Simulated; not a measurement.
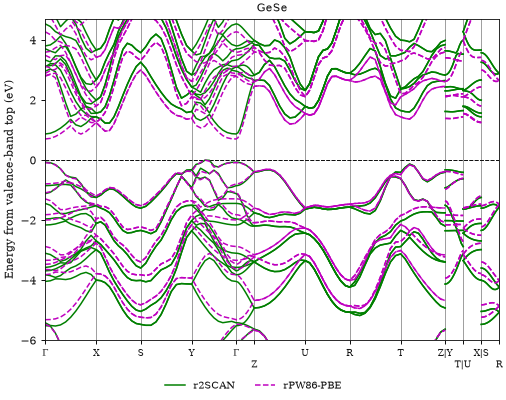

Band structures of GeSe, space group Pnma, 8 atoms in the cell (a = 10.79 Å, b = 3.82 Å, c = 4.38 Å, α = 90.00°, β = 90.00°, γ = 90.00°), by two methods on the same cell. Each is counted from its own valence-band top.

What changes from one method to the other?

r2SCAN gives a gap of 0.87 eV along the path and rPW86-PBE gives a gap of 0.70 eV along the path. Over the top 3 filled bands the two differ by 0.06 eV on average.

Settings. r2SCAN: built-in PAW, no spin polarisation, no spin-orbit coupling, 3×7×6 k mesh, 500 eV cutoff, Fermi-Dirac smearing of 0.05 eV. rPW86-PBE: built-in PAW, no spin polarisation, no spin-orbit coupling, 3×7×6 k mesh, 420 eV cutoff, Fermi-Dirac smearing of 0.05 eV.

In reduced coordinates of the cell that was run, X is (0, 0.5, 0), S is (0, 0.5, 0.5), Y is (0, 0, 0.5), Z is (0.5, 0, 0), U is (0.5, 0.5, 0), R is (0.5, 0.5, 0.5) and T is (0.5, 0, 0.5). The cell is at 7 GPa in rPW86-PBE and 2 GPa in r2SCAN. Spin-orbit coupling is left out, which matters for Se and Ge. The PAW data sets were made with another functional. LDA, GGA and most meta-GGA functionals understate gaps.

Wall-clock times with 8 atoms in the input: r2SCAN band structure, 43 s on 4 threads of Intel Xeon at 2.7 GHz; rPW86-PBE band structure, 44 s on 2 threads of Arm Neoverse V2. This isn't a like-for-like benchmark. The hosts were shared, and the program was a development build.
